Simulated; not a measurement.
System: TaN, space group P6_3/mmc (No. 194).

The given structure:
```
CELL_PARAMETERS angstrom
2.90166 0.00000 0.00000
-1.45083 2.51291 0.00000
0.00000 0.00000 5.89152
ATOMIC_POSITIONS crystal
Ta 0.00000 0.00000 0.00000
Ta 0.00000 0.00000 0.50000
N 0.33333 0.66667 0.25000
N 0.66667 0.33333 0.75000
```

How it was computed, with an electronic-structure code: one atom of a crystal moved along a line, all else fixed, by plane-wave density functional theory with PAW datasets, free energies less that of the undisturbed cell; scalar-relativistic. Level: r2SCAN, no spin polarisation.

```
       setting                                         value
   wave cutoff                                        500 eV
        k mesh                                       18×18×8
   occupations                                      Gaussian
smearing width                                       0.15 eV
       k shift                        (0, 0, 0) (mesh steps)
         start                                       relaxed
    moved atom                                             3
     direction  (0, -0.751, -0.6603) (Cartesian unit vector)
```

Predict the energy change and force along the direction (sum over moved atoms) against displacement. The displacement takes the values −0.3, −0.1, 0.0, 0.2 Å.

The energy rises on both sides of the starting structure, which is therefore the lowest of these points. The energy change is 0.5095 eV/cell at displacement −0.3 Å and 0.2578 eV/cell at 0.2 Å; the lowest computed point is at displacement 0.0 Å (0.0000 eV/cell), and no other minimum shows. The force along the direction (sum over moved atoms) falls from 3.48 eV/Å at displacement −0.3 Å to −2.77 eV/Å at 0.2 Å, and changes sign near 0.0 Å.

```
displacement (Å)  energy change (eV/cell)  force along the direction (sum over moved atoms) (eV/Å)
            -0.3                   0.5095                                                     3.48
            -0.1                   0.0562                                                     1.12
             0.0                   0.0000                                                     0.00
             0.2                   0.2578                                                    -2.77
```

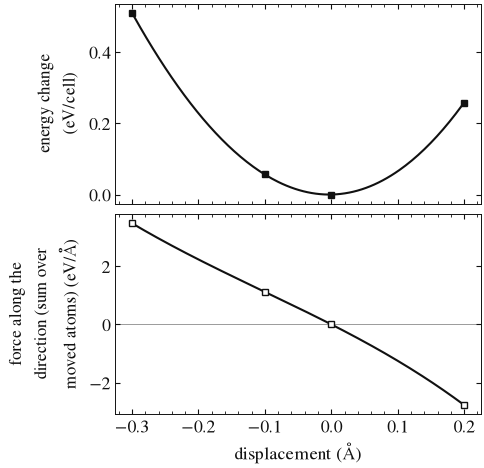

Run times: 4 of the runs behind this (r2SCAN single point; inputs of 4 atoms) needed 19 s to 2.4 min of wall time each, on one thread of Intel Xeon Platinum 8259CL (Skylake/Cascade Lake). Launch command: `dft run input.yaml --threads 1 --pin off --max-ram 2560MiB --backend cpu --events-out ev --progress --plain --runs-dir out`. The hosts were shared with other jobs. The program was a development build.
